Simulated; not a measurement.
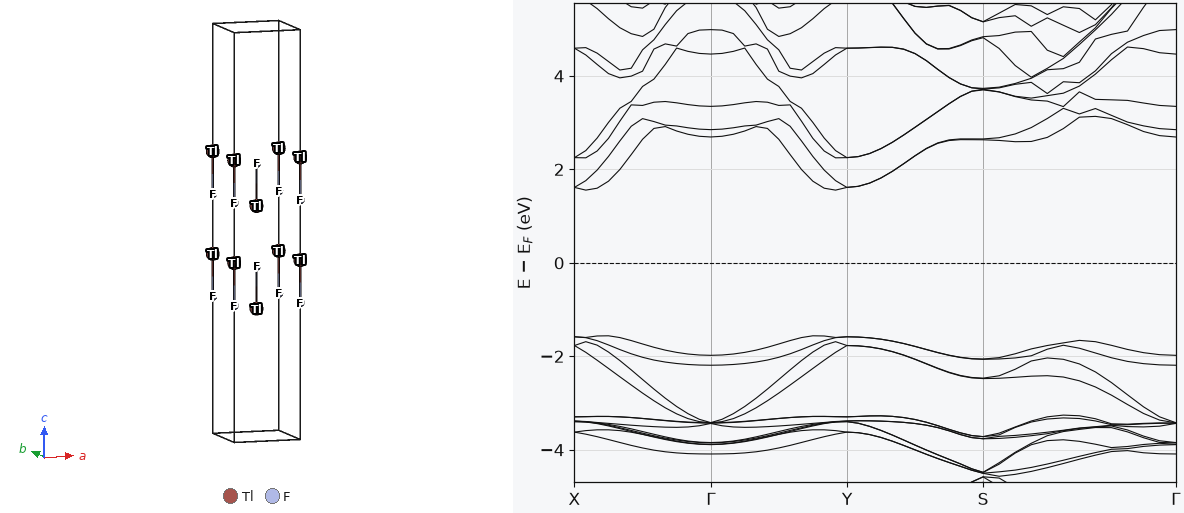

Band structure, beside the structure. Energies are counted from the Fermi level.

This input was run:

```
crystal:
  lattice:
    - [3.9090840725, 0.0, 0.0]
    - [0.0074575072, 3.909076959, 0.0]
    - [0.0, 0.0, 23.2845059107]
  atoms:
    - { symbol: Tl, position: [0.5, 0.5, 0.3117839023] }
    - { symbol: F, position: [0.0, 0.0, 0.3340560876] }
    - { symbol: Tl, position: [0.0, 0.0, 0.4378049591] }
    - { symbol: F, position: [0.5, 0.5, 0.4151226004] }
    - { symbol: Tl, position: [0.5, 0.5, 0.5621948175] }
    - { symbol: F, position: [0.0, 0.0, 0.5848775932] }
    - { symbol: Tl, position: [0.0, 0.0, 0.6882163193] }
    - { symbol: F, position: [0.5, 0.5, 0.6659437205] }
basis:
  ecutwfc: 420
kpoints:
  mp_grid: { grid: [7, 7, 1] }
  band_path:
    path: [[0.5, 0, 0], [0, 0, 0], [0, 0.5, 0], [0.5, 0.5, 0], [0, 0, 0]]
    npoints: 12
hamiltonian:
  xc: pbesol
scf:
  occupations: { method: gaussian, width: 0.05 }
  n_extra_bands: 22
output:
  forces: true
  stress: true
  eigenvalues: true
  populations: true
  fatbands: true
  write_density: true
  write_potential: true
  elf: true
  volumetric_format: npy
efield:
  axis: 3
  dipole_correction: true
  ramp_width: 0.04
```

Command:
```bash
dft run input.yaml --threads 2 --pin off --max-ram 4096MiB --backend cpu --events-out ev --progress --plain --runs-dir out
```

> Read off the fundamental gap and say whether it is direct.

The material is gapped. The gap along this path is 3.12 eV, from the valence-band top between X and Γ to the conduction-band bottom between X and Γ; the smallest direct gap, between X and Γ, is only slightly larger at 3.15 eV.

> How much do the top valence band and the lowest conduction band disperse along the path?

The top valence band spans 0.5 eV and the lowest conduction band 1.6 eV.

> What are the direct gaps at Γ, Y and X?

The direct gaps are 4.67 eV at Γ, 3.20 eV at Y and 3.20 eV at X.

Spin-orbit coupling is left out, which matters for Tl.

Cost: the PBEsol single point behind this (8 atoms in its input) needed 93 s of wall time on 2 threads of Arm Neoverse V1, with a peak memory of 0.97 GiB. The host was shared with other jobs. The program was a development build.
